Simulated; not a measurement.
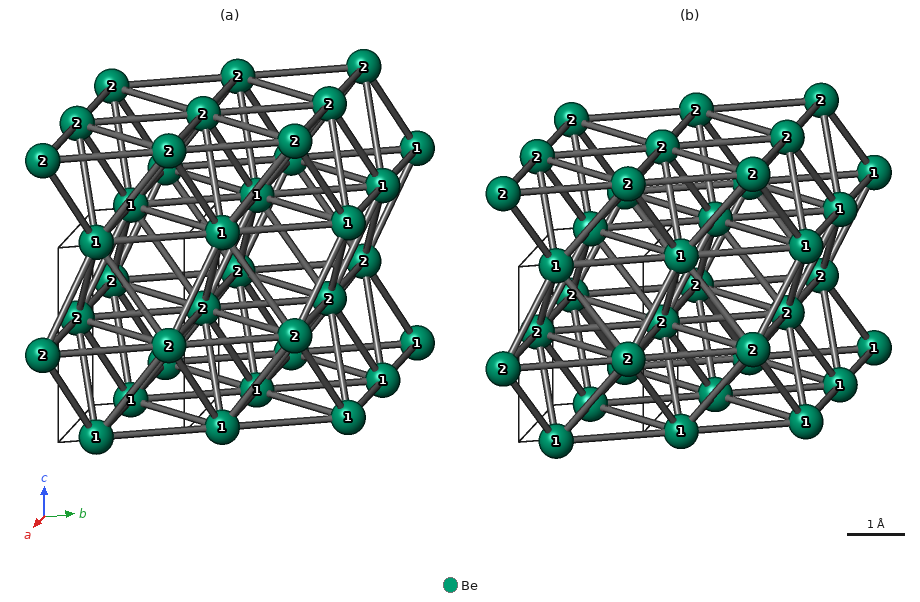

Left: a symmetric starting cell of Be. Right: the same structure after one change, at the same scale. A ball-and-stick model of the cell of the calculation, repeated 3 × 3 × 2 with one cell outlined, seen slightly off an axis.

Computed with an electronic-structure code, DFT PBE, scalar-relativistic, plane waves, PAW. Settings: plane-wave cutoff 420 eV; k-point mesh 21 × 21 × 12; occupations gaussian; smearing width 0.1 eV; no spin polarisation.

Q: What was changed?

A: The cell is strained by −9.9 % along c and −0.9 % across it (volume −11.6 %), the atoms keeping their fractional coordinates. No relaxation follows. The starting cell wasn't computed here and needn't be at equilibrium, so the pressure needn't be due to the change alone.

Q: How do the computed properties respond?

A: Some distances before and after: Be–Be 2.237 → 2.088 Å, Be–Be 2.300 → 2.278 Å. The space group stays P6_3/mmc (No. 194). The pressure is 14.1 GPa (not all of it need come from the change, since the unchanged cell can be under pressure at this level too). The principal stresses (compression positive) are 39.1 GPa along c and 1.6 GPa across it. All forces vanish by symmetry.

Timing: the PBE single point behind this (2 atoms in its input) took 2.8 s of wall time on one thread (processor not recorded). The program was a development build.
